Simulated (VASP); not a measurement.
# TiRh: geometry relaxation (part 2 of 2)

Continued. System: TiRh (Pm-3m, 2 atoms in the cell). Method: Kohn-Sham DFT of a periodic cell, LDA, VASP PAW LDA potentials, recommended, no spin polarisation (VASP 6.6.1); cutoff 600 eV, 8×8×8 k-mesh, fermi-dirac of 0.05 eV. The structure derives from a Materials Project entry.

Geometry of the input (Å; fractional positions):
```
3.1152  0.0000  0.0000
0.0000  3.1152  0.0000
0.0000  0.0000  3.1152
Rh 0.0000  0.0000  0.0000
Ti 0.5000  0.5000  0.5000
```

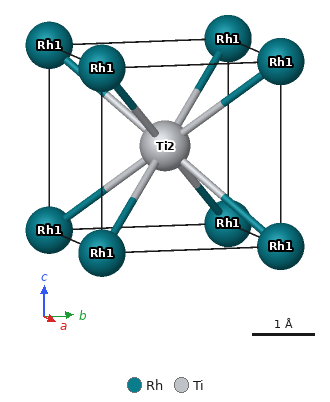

Figure 1. The geometry at step 2 of the log (ball-and-stick view of the cell of the calculation, seen slightly off an axis; atoms are numbered from 1 in the order of the input).

**Parts of OUTCAR, continued**
```
   k-points           NKPTS =     35   k-points in BZ     NKDIM =     35   number of bands    NBANDS=     17
   number of dos      NEDOS =    301   number of ions     NIONS =      2
   total plane-waves  NPLWV =  21952
   dimension x,y,z NGX =    28 NGY =   28 NGZ =   28
   dimension x,y,z NGXF=    56 NGYF=   56 NGZF=   56
   ions per type =               1   1
   NGX,Y,Z   is equivalent  to a cutoff of  14.94, 14.94, 14.94 a.u.
   NGXF,Y,Z  is equivalent  to a cutoff of  29.88, 29.88, 29.88 a.u.
 SYSTEM =  TiRh
   PREC   = accura    normal or accurate (medium, high low for compatibility)
   ISTART =      0    job   : 0-new  1-cont  2-samecut
   ICHARG =      2    charge: 1-file 2-atom 10-const
   ISPIN  =      1    spin polarized calculation?
   LNONCOLLINEAR =      F non collinear calculations
   LSORBIT =      F    spin-orbit coupling
   LASPH  =      T    aspherical Exc in radial PAW
   ENCUT  =  600.0 eV  44.10 Ry    6.64 a.u.   6.22  6.22  6.22*2*pi/ulx,y,z
   NELM   =     60;   NELMIN=  2; NELMDL= -5     # of ELM steps
   EDIFF  = 0.1E-06   stopping-criterion for ELM
   LREAL  =      F    real-space projection
   EDIFFG = -.2E-01   stopping-criterion for IOM
   NSW    =     60    number of steps for IOM
   IBRION =      2    ionic relax: 0-MD 1-quasi-New 2-CG
   NFREE  =      1    steps in history (QN), initial steepest desc. (CG)
   ISIF   =      3    stress and relaxation
   ISYM   =      2    0-nonsym 1-usesym 2-fastsym
   POTIM  = 0.5000    time-step for ionic-motion
   TEBEG  =    0.0;   TEEND  =   0.0 temperature during run
   PSTRESS=    0.0 pullay stress
   NELECT =      27.0000    total number of electrons
   NUPDOWN=      -1.0000    fix difference up-down
   EMIN   =  10.00;   EMAX   =-10.00  energy-range for DOS
   EFERMI =   0.00;   METHOD = LEGACY
   ISMEAR =    -1;   SIGMA  =   0.05  broadening in eV -4-tet -1-fermi 0-gaus
   EFERMI_NEDOS =   21; number of points for ismear=-14 and -15
   IALGO  =     38    algorithm
   IMIX   =      4    mixing-type and parameters
     AMIX     =   0.40;   BMIX     =  1.00
     AMIX_MAG =   1.60;   BMIX_MAG =  1.00
  volume/ion in A,a.u.               =      15.12       102.01
  Fermi-wavevector in a.u.,A,eV,Ry     =   1.576558  2.979262 33.817746  2.485534
  Thomas-Fermi vector in A             =   2.677373
   LORBIT       =      0    0 simple, 1 ext, 2 COOP (PROOUT), +10 PAW based schemes
   GGA     = CA    functional components
   LHFCALC =     F    Hartree Fock is set to
   AEXX    =    0.0000 exact exchange contribution
   IVDW    =     0    specifies the selected vdW correction
   LEPSILON=     F    determine dielectric tensor
   LRPA    =     F    only Hartree local field effects (RPA)
 conjugate gradient relaxation of ions
 non-spin polarized calculation
  energy-cutoff  :      600.00
  volume of cell :       30.23
 maximum number of plane-waves:      1024
 NGX is ok and might be reduce to    28
   NGX = 13   NGY = 13   NGZ = 13

--------------------------------------- Ionic step        1  -------------------------------------------

 number of electron      26.9999996 magnetization

 Free energy of the ion-electron system (eV)
  ---------------------------------------------------
  ext. energy  EPLUGINS =         0.00000000
  ---------------------------------------------------
  free energy    TOTEN  =       -18.63275193 eV

  energy without entropy =      -18.61331994  energy(sigma->0) =      -18.62303594

------------------------ aborting loop because EDIFF is reached ----------------------------------------

  FORCE on cell =-STRESS in cart. coord.  units (eV):
  Direction    XX          YY          ZZ          XY          YZ          ZX
  --------------------------------------------------------------------------------------
  -------------------------------------------------------------------------------------
  Total       -2.4048789     -2.4048789     -2.4048789     -0.0000000     -0.0000000     -0.0000000
  in kB     -127.4515601   -127.4515601   -127.4515601     -0.0000000     -0.0000000     -0.0000000
  external PRESSURE =    -127.4515601 kB  Pullay stress =       0.0000000 kB

 VOLUME and BASIS-vectors are now :
 -----------------------------------------------------------------------------
  energy-cutoff  :      600.00
  volume of cell :       30.23
      direct lattice vectors                 reciprocal lattice vectors
     3.115202000  0.000000000  0.000000000     0.321006471  0.000000000  0.000000000
     0.000000000  3.115202000  0.000000000     0.000000000  0.321006471  0.000000000
     0.000000000  0.000000000  3.115202000     0.000000000  0.000000000  0.321006471

 POSITION                                       TOTAL-FORCE (eV/Angst)
 -----------------------------------------------------------------------------------
      0.00000      0.00000      0.00000         0.000000      0.000000      0.000000
      1.55760      1.55760      1.55760         0.000000      0.000000      0.000000
 -----------------------------------------------------------------------------------
    total drift:                                0.000000      0.000000      0.000000

  FREE ENERGIE OF THE ION-ELECTRON SYSTEM (eV)
  ---------------------------------------------------
  free  energy   TOTEN  =       -18.6327519288 eV

  energy  without entropy=      -18.6133199449  energy(sigma->0) =      -18.62303594

--------------------------------------- Ionic step        2  -------------------------------------------

 number of electron      27.0000000 magnetization

------------------------ aborting loop because EDIFF is reached ----------------------------------------

  FORCE on cell =-STRESS in cart. coord.  units (eV):
  Direction    XX          YY          ZZ          XY          YZ          ZX
  --------------------------------------------------------------------------------------
  -------------------------------------------------------------------------------------
  Total        5.0327962      5.0327962      5.0327962      0.0000000     -0.0000000     -0.0000000
  in kB      319.0956231    319.0956231    319.0956231      0.0000000     -0.0000000     -0.0000000
  external PRESSURE =     319.0956231 kB  Pullay stress =       0.0000000 kB

 VOLUME and BASIS-vectors are now :
 -----------------------------------------------------------------------------
  energy-cutoff  :      600.00
  volume of cell :       25.27
      direct lattice vectors                 reciprocal lattice vectors
     2.934492650 -0.000000000 -0.000000000     0.340774409  0.000000000 -0.000000000
    -0.000000000  2.934492650 -0.000000000     0.000000000  0.340774409  0.000000000
     0.000000000 -0.000000000  2.934492650     0.000000000  0.000000000  0.340774409

 POSITION                                       TOTAL-FORCE (eV/Angst)
 -----------------------------------------------------------------------------------
      0.00000      0.00000      0.00000         0.000000      0.000000      0.000000
      1.46725      1.46725      1.46725        -0.000000     -0.000000      0.000000
 -----------------------------------------------------------------------------------
    total drift:                                0.000000      0.000000      0.000000

  FREE ENERGIE OF THE ION-ELECTRON SYSTEM (eV)
  ---------------------------------------------------
  free  energy   TOTEN  =       -18.4416499893 eV

  energy  without entropy=      -18.4195234009  energy(sigma->0) =      -18.43058670

--------------------------------------- Ionic step        3  -------------------------------------------

 number of electron      27.0000004 magnetization

------------------------ aborting loop because EDIFF is reached ----------------------------------------

  FORCE on cell =-STRESS in cart. coord.  units (eV):
  Direction    XX          YY          ZZ          XY          YZ          ZX
  --------------------------------------------------------------------------------------
  -------------------------------------------------------------------------------------
  Total       -0.0943952     -0.0943952     -0.0943952      0.0000000      0.0000000      0.0000000
  in kB       -5.3330863     -5.3330863     -5.3330863      0.0000000      0.0000000      0.0000000
  external PRESSURE =      -5.3330863 kB  Pullay stress =       0.0000000 kB

 VOLUME and BASIS-vectors are now :
 -----------------------------------------------------------------------------
  energy-cutoff  :      600.00
  volume of cell :       28.36
      direct lattice vectors                 reciprocal lattice vectors
     3.049490839 -0.000000000 -0.000000000     0.327923595  0.000000000 -0.000000000
    -0.000000000  3.049490839 -0.000000000     0.000000000  0.327923595  0.000000000
     0.000000000 -0.000000000  3.049490839     0.000000000  0.000000000  0.327923595

 POSITION                                       TOTAL-FORCE (eV/Angst)
 -----------------------------------------------------------------------------------
      0.00000      0.00000      0.00000         0.000000      0.000000      0.000000
      1.52475      1.52475      1.52475        -0.000000     -0.000000      0.000000
 -----------------------------------------------------------------------------------
    total drift:                                0.000000      0.000000      0.000000

  FREE ENERGIE OF THE ION-ELECTRON SYSTEM (eV)
  ---------------------------------------------------
  free  energy   TOTEN  =       -18.7145861254 eV

  energy  without entropy=      -18.6952070329  energy(sigma->0) =      -18.70489658

--------------------------------------- Ionic step        4  -------------------------------------------

 number of electron      27.0000004 magnetization

 Free energy of the ion-electron system (eV)
  ---------------------------------------------------
  ext. energy  EPLUGINS =         0.00000000
  ---------------------------------------------------
  free energy    TOTEN  =       -18.71469407 eV

  energy without entropy =      -18.69528550  energy(sigma->0) =      -18.70498978

 E-fermi :  11.4172     XC(G=0): -13.4917     alpha+bet :-18.8483

 val. band max:       11.4142036368   @ k =   0.5000   0.1250   0.0000
 cond. band min:      11.4781345208   @ k =   0.3750   0.2500   0.0000
 fundamental gap:      0.0639308840
 Fermi energy:        11.4172415611

 k-point     1 :       0.0000    0.0000    0.0000
  band No.  band energies     occupation
      1     -45.4065      2.00000
      2     -35.2747      2.00000
      3     -35.2747      2.00000
      4     -35.2747      2.00000
      5     -21.9091      2.00000
      6     -21.9091      2.00000
      7     -21.9091      2.00000
      8       3.6638      2.00000
      9       5.8095      2.00000
     10       5.8095      2.00000
     11       8.9089      2.00000
     12       8.9089      2.00000
     13       8.9089      2.00000
     14      12.2342      0.00000
     15      12.2342      0.00000
     16      14.0591      0.00000
     17      14.0591      0.00000

 k-point     2 :       0.1250    0.0000    0.0000
  band No.  band energies     occupation
      1     -45.4036      2.00000
      2     -35.2891      2.00000
      3     -35.2728      2.00000
      4     -35.2728      2.00000
      5     -21.9493      2.00000
      6     -21.9084      2.00000
      7     -21.9084      2.00000
      8       3.9851      2.00000
      9       5.9520      2.00000
     10       6.0337      2.00000
     11       8.8584      2.00000
     12       8.8584      2.00000
     13       8.9962      2.00000
     14      11.9749      0.00003
     15      12.3267      0.00000
     16      13.5736      0.00000
     17      13.5736      0.00000

 k-point     3 :       0.2500    0.0000    0.0000
  band No.  band energies     occupation
      1     -45.3965      2.00000
      2     -35.3238      2.00000
      3     -35.2681      2.00000
      4     -35.2681      2.00000
      5     -22.0456      2.00000
      6     -21.9069      2.00000
      7     -21.9069      2.00000
      8       4.8589      2.00000
      9       6.3492      2.00000
     10       6.6191      2.00000
     11       8.7477      2.00000
     12       8.7477      2.00000
     13       9.2282      2.00000
     14      11.3021      1.81825
     15      12.5101      0.00000
     16      12.6603      0.00000
     17      12.6603      0.00000

 k-point     4 :       0.3750    0.0000    0.0000
  band No.  band energies     occupation
      1     -45.3894      2.00000
      2     -35.3582      2.00000
      3     -35.2635      2.00000
      4     -35.2635      2.00000
      5     -22.1405      2.00000
      6     -21.9054      2.00000
      7     -21.9054      2.00000
      8       5.9338      2.00000
      9       6.8733      2.00000
     10       7.3383      2.00000
     11       8.6543      2.00000
     12       8.6543      2.00000
     13       9.5019      2.00000
     14      10.5110      2.00000
     15      11.9338      0.00007
     16      11.9338      0.00007
     17      12.4255      0.00000

 k-point     5 :       0.5000    0.0000    0.0000
  band No.  band energies     occupation
      1     -45.3865      2.00000
      2     -35.3724      2.00000
      3     -35.2616      2.00000
      4     -35.2616      2.00000
      5     -22.1795      2.00000
      6     -21.9048      2.00000
      7     -21.9048      2.00000
      8       6.4536      2.00000
      9       7.1653      2.00000
     10       7.7654      2.00000
     11       8.6213      2.00000
     12       8.6213      2.00000
     13       9.6332      2.00000
     14      10.1109      2.00000
     15      11.6641      0.01424
     16      11.6641      0.01424
     17      12.0766      0.00000

 [... the levels of 18 k-points are left out ...]

 k-point    24 :       0.5000    0.3750    0.1250
  band No.  band energies     occupation
      1     -45.3573      2.00000
      2     -35.3772      2.00000
      3     -35.3608      2.00000
      4     -35.2694      2.00000
      5     -22.1246      2.00000
      6     -22.0858      2.00000
      7     -21.9173      2.00000
      8       6.1364      2.00000
      9       6.4214      2.00000
     10       7.5464      2.00000
     11       7.6177      2.00000
     12       9.5187      2.00000
     13      10.9389      1.99986
     14      11.2339      1.95016
     15      12.1308      0.00000
     16      12.5583      0.00000
     17      13.8458      0.00000

 [... further k-points ...]

------------------------ aborting loop because EDIFF is reached ----------------------------------------

  FORCE on cell =-STRESS in cart. coord.  units (eV):
  Direction    XX          YY          ZZ          XY          YZ          ZX
  --------------------------------------------------------------------------------------
  -------------------------------------------------------------------------------------
  Total       -0.0137571     -0.0137571     -0.0137571      0.0000000     -0.0000000      0.0000000
  in kB       -0.7788619     -0.7788619     -0.7788619      0.0000000     -0.0000000      0.0000000
  external PRESSURE =      -0.7788619 kB  Pullay stress =       0.0000000 kB

 VOLUME and BASIS-vectors are now :
 -----------------------------------------------------------------------------
  energy-cutoff  :      600.00
  volume of cell :       28.30
      direct lattice vectors                 reciprocal lattice vectors
     3.047373641 -0.000000000 -0.000000000     0.328151424  0.000000000 -0.000000000
    -0.000000000  3.047373641 -0.000000000     0.000000000  0.328151424  0.000000000
     0.000000000 -0.000000000  3.047373641     0.000000000  0.000000000  0.328151424

 POSITION                                       TOTAL-FORCE (eV/Angst)
 -----------------------------------------------------------------------------------
      0.00000      0.00000      0.00000         0.000000      0.000000      0.000000
      1.52369      1.52369      1.52369        -0.000000     -0.000000      0.000000
 -----------------------------------------------------------------------------------
    total drift:                                0.000000      0.000000      0.000000

  FREE ENERGIE OF THE ION-ELECTRON SYSTEM (eV)
  ---------------------------------------------------
  free  energy   TOTEN  =       -18.7146940716 eV

  energy  without entropy=      -18.6952854983  energy(sigma->0) =      -18.70498978

 reached required accuracy - stopping structural energy minimisation
```

**CONTCAR**
```
TiRh
   1.00000000000000
     3.0473736407594996   -0.0000000000000000   -0.0000000000000000
    -0.0000000000000000    3.0473736407594996   -0.0000000000000000
     0.0000000000000000   -0.0000000000000000    3.0473736407594996
  Rh              Ti
     1     1
Direct
     0.0000000000000000    0.0000000000000000    0.0000000000000000
     0.5000000000000000    0.5000000000000000    0.5000000000000000

  0.00000000E+00  0.00000000E+00  0.00000000E+00
  0.00000000E+00  0.00000000E+00  0.00000000E+00
```

**Trajectory as extended XYZ (Å, eV, eV/Å), 4 frames, from step=0 to step=3**
```
2
Lattice="3.1152 0.0000 0.0000 0.0000 3.1152 0.0000 0.0000 0.0000 3.1152" Properties=species:S:1:pos:R:3:forces:R:3 step=0 energy=-18.63275
Rh    0.0000    0.0000    0.0000    0.0000   0.0000   0.0000
Ti    1.5576    1.5576    1.5576    0.0000   0.0000   0.0000
2
Lattice="2.9345 -0.0000 -0.0000 -0.0000 2.9345 -0.0000 0.0000 -0.0000 2.9345" Properties=species:S:1:pos:R:3:forces:R:3 step=1 energy=-18.44165
Rh    0.0000    0.0000    0.0000    0.0000   0.0000   0.0000
Ti    1.4672    1.4672    1.4672    0.0000   0.0000   0.0000
2
Lattice="3.0495 -0.0000 -0.0000 -0.0000 3.0495 -0.0000 0.0000 -0.0000 3.0495" Properties=species:S:1:pos:R:3:forces:R:3 step=2 energy=-18.71459
Rh    0.0000    0.0000    0.0000    0.0000   0.0000   0.0000
Ti    1.5247    1.5247    1.5247    0.0000   0.0000   0.0000
2
Lattice="3.0474 -0.0000 -0.0000 -0.0000 3.0474 -0.0000 0.0000 -0.0000 3.0474" Properties=species:S:1:pos:R:3:forces:R:3 step=3 energy=-18.71469
Rh    0.0000    0.0000    0.0000    0.0000   0.0000   0.0000
Ti    1.5237    1.5237    1.5237    0.0000   0.0000   0.0000
```

Hardware: one MPI rank of Intel Xeon Platinum 8559C (Emerald Rapids). The command was `mpirun -np 1 vasp_std > vasp.out`.
